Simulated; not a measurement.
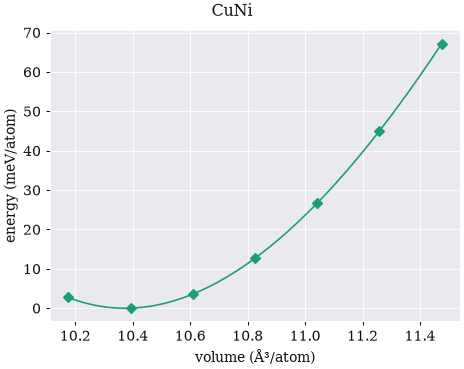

The plot gives the computed energy against volume for CuNi, space group R-3m (No. 166).

Starting cell:
```
CELL_PARAMETERS angstrom
1.23899 0.71533 4.07152
-1.23899 0.71533 4.07152
0.00000 -1.43066 4.07152
ATOMIC_POSITIONS crystal
Cu 0.00000 0.00000 0.00000
Ni 0.50000 0.50000 0.50000
```

Computed with an electronic-structure code: all-electron LAPW DFT, collinear spins; energies at scaled volumes of the given cell, shape and fractions fixed, counted from the fit's minimum, third-order Birch-Murnaghan fit. Level: LDA, collinear spin.

```tsv
setting	value
k mesh	12×12×12
occupations	Fermi–Dirac
smearing width	0.05 eV
potentials	all electron LAPW, scalar relativistic
program settings	basis error eV/atom 0.001
```

This calculation gives: equilibrium volume 10.37 Å³/atom and bulk modulus 224 GPa.

Now the level changes from LDA to PBEsol. What happens?

The equilibrium volume rises from 10.37 to 10.75 Å³/atom (+3.7 %) and the bulk modulus falls from 224 to 201 GPa (−10 %).

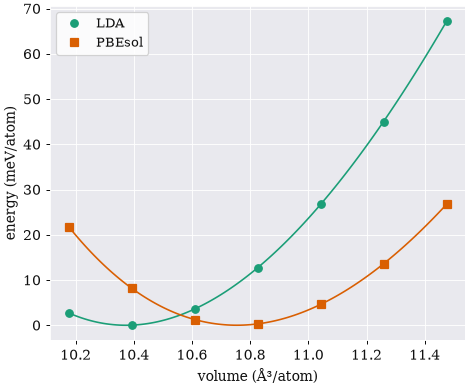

The two results together.

For both, limits of the calculation: the program warns: seeded moment not kept; the atomic fractions, and in a volume scan the shape, are frozen while scaling, which makes layered, chain and framework solids too stiff.

V0 and the bulk modulus come from third-order Birch–Murnaghan fits.

Wall times with 2 atoms in the input: LDA equation of state, 5.1 min; PBEsol equation of state, 6.1 min. They ran on 2 threads of Intel Xeon Platinum 8488C (Sapphire Rapids). The times give a sense of scale, and aren't a controlled comparison. The hosts were shared with other jobs. The program was a development build.
